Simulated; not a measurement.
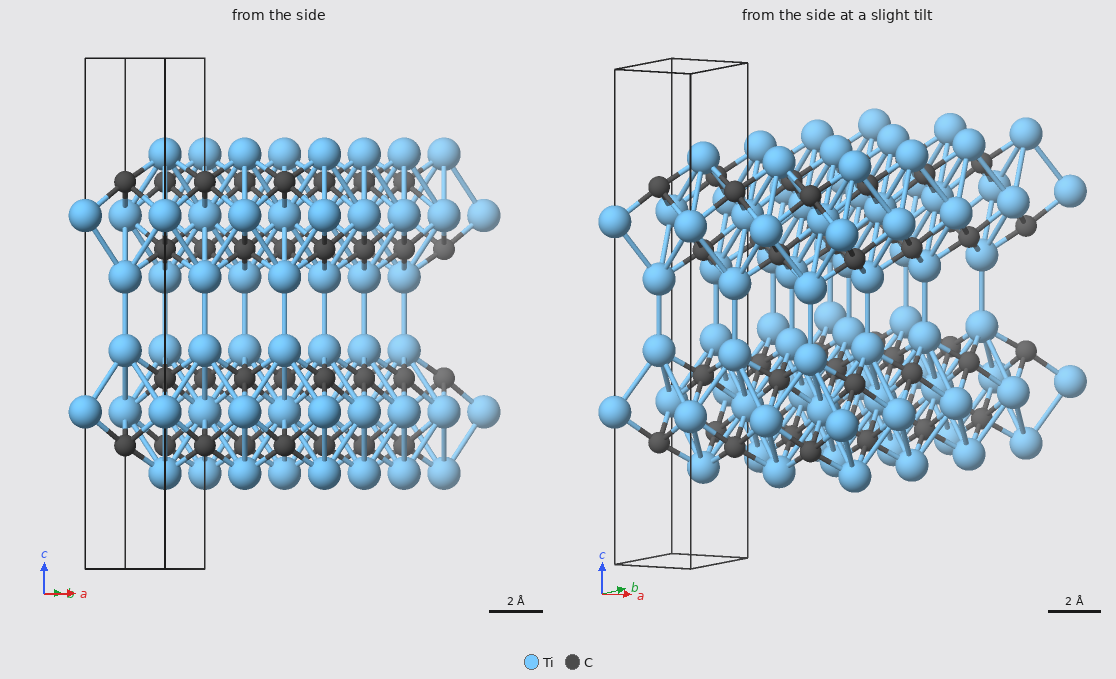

A ball-and-stick picture of a periodic slab, seen from the side and from the side at a slight tilt. The surface normal points up in side views; the box is the simulation cell. 3×4 cells are drawn in the plane, with atoms at the edges repeated.

The cell holds 6 Ti, 4 C.

Q: How is each face terminated?

A: The top face ends in Ti, the bottom face in Ti. The two faces are alike.

Q: What is the slab's thickness, atom centre to atom centre?

A: About 12 Å from the lowest to the highest atom, with about 7 Å of vacuum to the next image.

Q: Give the sequence of planes from the top.

A: Ten planes: Ti / C / Ti / C / Ti / Ti / C / Ti / C / Ti.

The initial geometry was a structure listed in the Materials Project. The cell was then strained or its atoms displaced on purpose. The program was used for an electronic-structure calculation on it.

Time and hardware: the PBEsol single point behind this (10 atoms in its input) took 30 s on 2 threads of AMD EPYC 7R43 (Zen 3), with a peak memory of 0.66 GiB. The host was shared, so the time is rough. The program was a development build.
